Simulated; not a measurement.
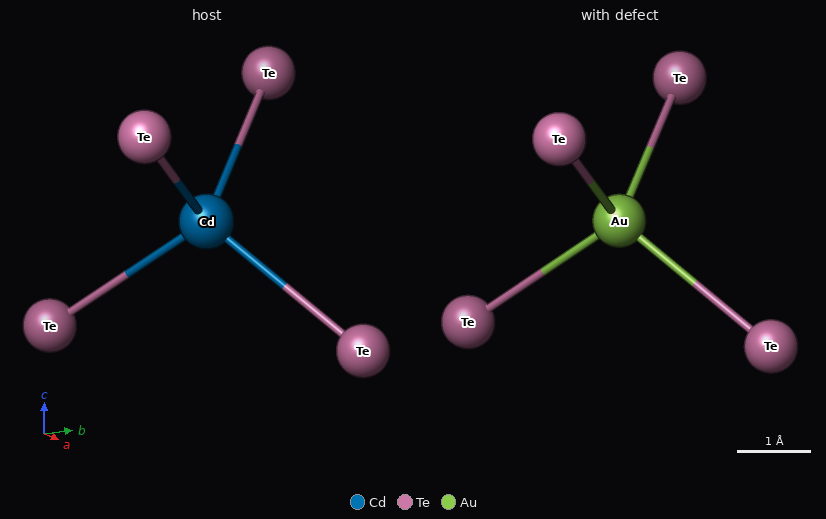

Left: perfect CdTe. Right: the same region with one point defect, after relaxing the atoms in a supercell of 54 sites. A ball-and-stick model of the atoms within 4.6 Å of one point, in a slice 5.0 Å thick across the line of sight, seen slightly off an axis.

Level of theory: DFT PBE, scalar-relativistic, plane waves, PAW. Set-up: plane-wave cutoff 420 eV; k-point mesh 2 × 2 × 2; occupations gaussian; smearing width 0.01 eV; collinear spin. The cell is small and the k-mesh coarse, so the numbers are rough. The axes drawn are those of the host's conventional cell.

> Which defect is it?

A cadmium atom is replaced by gold.

The charge state of the cell is 0.

> How does the lattice respond?

In the host the Cd atom has 4 Te at 2.87 Å; the Au atom ends with 4 Te at 2.77 to 2.78 Å. Of the host's atoms, a tellurium atom moves furthest from its site, by 0.10 Å.

Wall times with 54 atoms in the input, where recorded: PBE single point, 20 s; PBE relaxation, 15 min. They ran on 8 threads of Intel Xeon 6975P-C (Granite Rapids). The times give a sense of scale, and aren't a controlled comparison. The machines were shared with other jobs. The program was a development build.
